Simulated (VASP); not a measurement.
# AlN: 7 runs along one coordinate

System: AlN (F-43m, 2 atoms in the cell).
Method: Kohn-Sham DFT of a periodic cell, PBEsol, VASP PAW PBE potentials, recommended, no spin polarisation (VASP 6.6.1).

The 7 runs differ only in the geometry, by an even scaling of the cell at fixed fractional positions. The structure derives from a Materials Project entry.

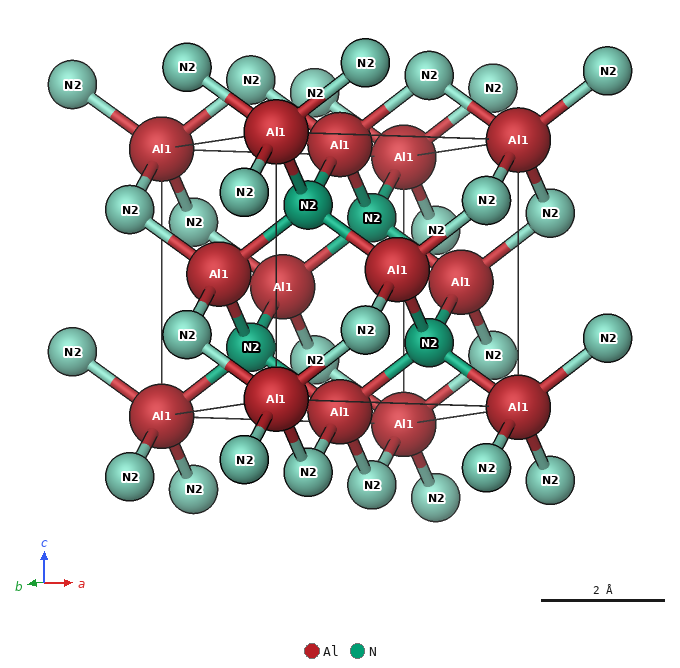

Figure 1. The structure of run 4 (ball-and-stick view of the cell 4 times as large as that of the calculation, set on its symmetry axes, seen at an oblique angle; neighbours outside the cell are drawn fainter; atoms are numbered from 1 in the order of the input).

### INCAR of run 4
```
ALGO = Normal
EDIFF = 1E-7
ENCUT = 520
GGA = PS
ISIF = 2
ISMEAR = -1
LASPH = T
LCHARG = F
LREAL = F
LWAVE = F
NBANDS = 11
NELM = 100
PREC = Accurate
SIGMA = 0.05
```

### KPOINTS of run 4
```
k-points
0
Gamma
  10 10 10
```

### POSCAR of run 4
```
AlN
1.0
    0.0000000000      2.1839935596      2.1839935596
    2.1839935596      0.0000000000      2.1839935596
    2.1839935596      2.1839935596      0.0000000000
Al N
1 1
Direct
    0.0000000000      0.0000000000      0.0000000000
    0.2500000000      0.2500000000      0.2500000000
```

Command:
```bash
cat potpaw_PBE.64/Al/POTCAR potpaw_PBE.64/N/POTCAR > POTCAR
mpirun -np 1 vasp_std > vasp.out
```

Lattice vectors (Å) and fractional positions of run 4:
```
   0.000000    2.183994    2.183994
   2.183994    0.000000    2.183994
   2.183994    2.183994    0.000000
Al  0.000000  0.000000  0.000000
N   0.250000  0.250000  0.250000
```

Run 6 differs from it as follows:
```diff
-    0.0000000000      2.1839935596      2.1839935596
-    2.1839935596      0.0000000000      2.1839935596
-    2.1839935596      2.1839935596      0.0000000000
+    0.0000000000      2.2127336128      2.2127336128
+    2.2127336128      0.0000000000      2.2127336128
+    2.2127336128      2.2127336128      0.0000000000
```

### Results, with one run withheld

```csv
run,volume per atom (Å³),"free energy per atom, from the lowest run given (meV)",pressure (GPa),gap on the mesh (eV)
1,9.792,32.39,15.78,3.21
2,10.001,15.24,10.48,3.20
3,10.209,4.64,5.68,3.20
4,10.417,0.00,1.33,3.19
5,10.626,0.75,−2.61,3.18
6,10.834,?,?,?
7,11.042,16.47,−9.43,3.16
```

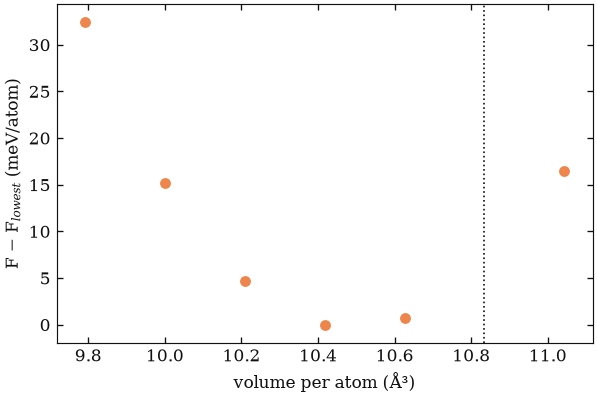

Figure 2. Free energy per atom of the runs given; the dotted line marks run 6.

Estimate the energy of run 6 from the others.

A cubic polynomial in V^(−2/3) (the Birch–Murnaghan form), fitted to the 6 runs given, misses them by at most 0.02 meV per atom. With x = V^(−2/3) − 0.21077 Å⁻², it reads F = 1.1771 + 1433.2 x + 3.4031e+05 x² − 1.8736e+05 x³ (meV per atom). At run 6 it gives 6.38 meV per atom, and the run itself gives 6.40. The slope of the fit gives a pressure −dF/dV of −6.11 GPa there, and the run prints −6.19 GPa. The two needn't agree exactly: the fit is approximate, and the printed stress carries an error of its own. The fit has its minimum at 10.491 Å³ per atom, where V d²F/dV² gives 202 GPa: the bulk modulus at this level, since symmetry fixes the shape and the positions. The gap on the mesh goes, without turning, from 3.21 eV in run 1 to 3.16 eV in run 7; run 6 has 3.17 eV. These are gaps of this functional on this mesh, which can miss the band edges; they aren't the measured gap.

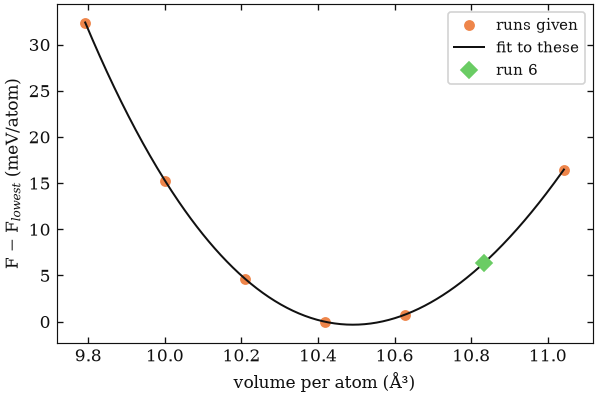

Figure 3. The fit and the withheld run.

### OSZICAR and lines of OUTCAR (run 6)
```
N       E                     dE             d eps       ncg     rms          rms(c)
DAV:   1     0.975276647007E+01    0.97528E+01   -0.36326E+03  1058   0.588E+02
DAV:   2    -0.168532150895E+02   -0.26606E+02   -0.25409E+02  1260   0.136E+02
DAV:   3    -0.177521451709E+02   -0.89893E+00   -0.89766E+00  1273   0.233E+01
DAV:   4    -0.177568455282E+02   -0.47004E-02   -0.47001E-02  1178   0.182E+00
DAV:   5    -0.177569025928E+02   -0.57065E-04   -0.57064E-04  1262   0.198E-01    0.810E+00
DAV:   6    -0.156371830575E+02    0.21197E+01   -0.10901E+01  1223   0.161E+01    0.280E+00
DAV:   7    -0.156165077917E+02    0.20675E-01   -0.13540E-01  1139   0.295E+00    0.197E+00
DAV:   8    -0.155992473535E+02    0.17260E-01   -0.29285E-02  1133   0.159E+00    0.563E-01
DAV:   9    -0.155979123450E+02    0.13350E-02   -0.37552E-03  1241   0.374E-01    0.229E-01
DAV:  10    -0.155979229312E+02   -0.10586E-04   -0.29779E-04  1130   0.114E-01    0.165E-02
DAV:  11    -0.155979247135E+02   -0.17823E-05   -0.21947E-06  1244   0.127E-02    0.152E-02
DAV:  12    -0.155979245432E+02    0.17027E-06   -0.31473E-07  1163   0.449E-03    0.276E-03
DAV:  13    -0.155979244989E+02    0.44262E-07   -0.12471E-07   649   0.192E-03
   1 F= -.15597924E+02 E0= -.15597924E+02  d E =-.155975E-10
[... from OUTCAR:]
  free energy    TOTEN  =       -15.59792450 eV
  energy without entropy =      -15.59792450  energy(sigma->0) =      -15.59792450
 E-fermi :   6.6051     XC(G=0): -10.9587     alpha+bet :-15.3381
  free  energy   TOTEN  =       -15.5979244989 eV
  energy  without entropy=      -15.5979244989  energy(sigma->0) =      -15.59792450
```

Wall time of the runs with 2 atoms in the input: PBEsol single point, 5 s; PBEsol equation of state (5 runs), 5.2 to 6.8 s each. They ran on one MPI rank of Intel Xeon Platinum 8488C (Sapphire Rapids). This isn't a like-for-like benchmark. The hosts were shared, so the times are rough.
